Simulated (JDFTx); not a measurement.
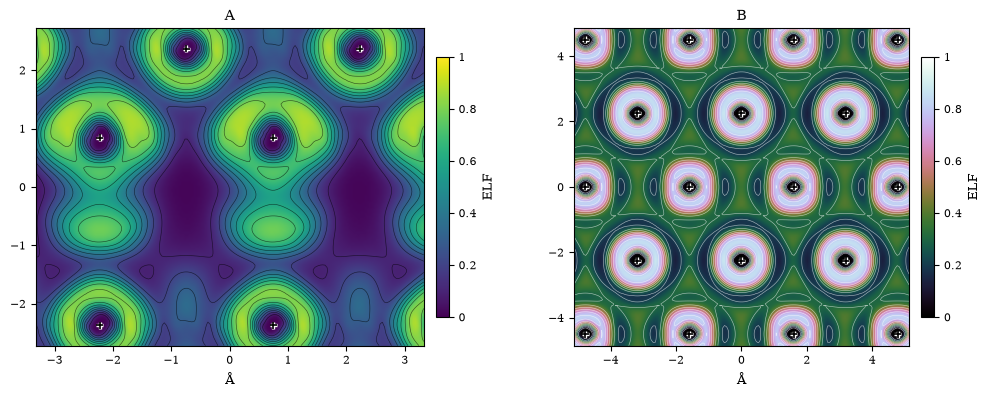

The electron localisation function of 2 systems, each on a plane through atoms (crosses mark nuclei in the plane).

The calculation used Kohn-Sham DFT of a periodic cell, PBEsol, PseudoDojo-SR-PBEsol-0.4.1-standard in JDFTx.

System 1: WN2, the (011̄) plane of the conventional cell. Space group P-6m2; a cell that goes back to a database of computed crystals (as listed there, or changed since), not necessarily the ambient phase; not relaxed (largest force 0.3 eV/Å); computed pressure about −24 GPa in this cell.

```cif
data_structure
_symmetry_space_group_name_H-M 'P 1'
_symmetry_Int_Tables_number 1
_cell_length_a 2.9736
_cell_length_b 2.9736
_cell_length_c 3.9776
_cell_angle_alpha 90.000
_cell_angle_beta 90.000
_cell_angle_gamma 120.000
_cell_volume 30.46
loop_
_atom_site_label
_atom_site_type_symbol
_atom_site_fract_x
_atom_site_fract_y
_atom_site_fract_z
_atom_site_occupancy
W1 W 0.66667 0.33333 0.50000 1
N1 N 0.00000 0.00000 0.18175 1
N2 N 0.00000 0.00000 0.81825 1
```

System 2: NbRu, the (101̄) plane of the conventional cell. Space group Pm-3m; computed pressure about −9 GPa in this cell.

```
CELL_PARAMETERS angstrom
3.18400 0.00000 0.00000
0.00000 3.18400 0.00000
0.00000 0.00000 3.18400
ATOMIC_POSITIONS crystal
Ru 0.50000 0.50000 0.50000
Nb 0.00000 0.00000 0.00000
```

Question: Match each panel to its system.

Answer: Panel A is system 1, WN2: the plane holds W and N. W–N (2.13 Å): the ELF peaks at about 0.85 in the valence shell of N, 0.6 Å from its nucleus, and is about 0.30 at the midpoint. Panel B is system 2, NbRu: the plane holds Ru and Nb. Nb–Ru (2.76 Å): the ELF is about 0.25 at the midpoint; no shared electron pair shows on this line.

Wall-clock times: PBEsol single point (2 atoms), 50 s; PBEsol equation of state (3 atoms), 68 s. They ran on one thread of Intel Xeon 6975P-C (Granite Rapids). Launch command of the longer: `jdftx -c 1 -i WN2.in -o WN2.out`. This isn't a like-for-like benchmark. The hosts were shared, so the times are rough.
